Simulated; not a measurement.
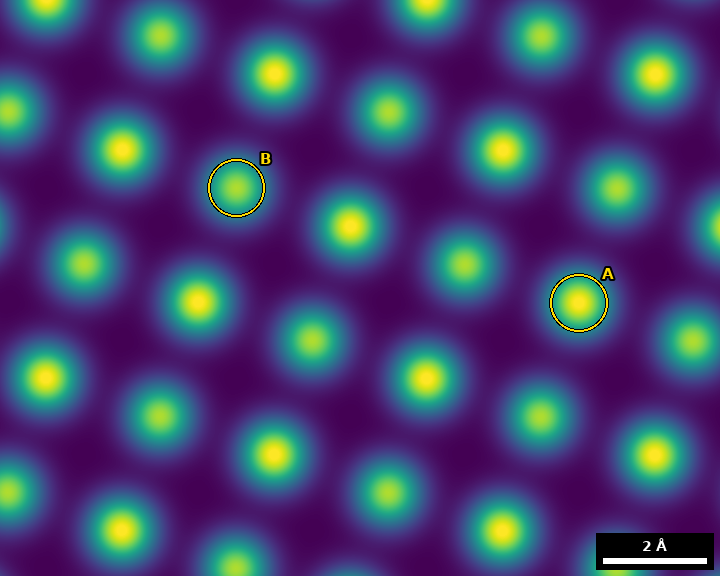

Dark-field STEM-like image of CdTe (F-43m, No. 216) along [001]. Simulation: incoherent imaging, intensity Z^1.8 per atom, probe width 1.07 Å, thin sample. The probe carries 15 % of its weight in a tail 2.5 times as wide. Atomic positions: coordinates from a relaxation with DFT, PAW plane waves, pbe.

```
Cd Te
1.0
     6.61994    0.00000    0.00000
     0.00000    6.61994    0.00000
     0.00000    0.00000    6.61994
Cd Te
4 4
Direct
  0.00000 0.00000 0.00000
  0.00000 0.50000 0.50000
  0.50000 0.00000 0.50000
  0.50000 0.50000 0.00000
  0.25000 0.25000 0.75000
  0.25000 0.75000 0.25000
  0.75000 0.25000 0.25000
  0.75000 0.75000 0.75000
```

Name the elements in each circled column.

A: Te (1 Te per 6.62 Å along the beam; the brightest kind). B: Cd (1 Cd per 6.62 Å along the beam; about 85 % of the brightest peak). Brightness is counted from the darkest point of the image.

Cost: the run behind this (2 atoms in its input) took 16 s on 2 threads of Arm Neoverse V2, with a peak memory of 0.39 GiB. The host was shared with other jobs. The program was a development build.
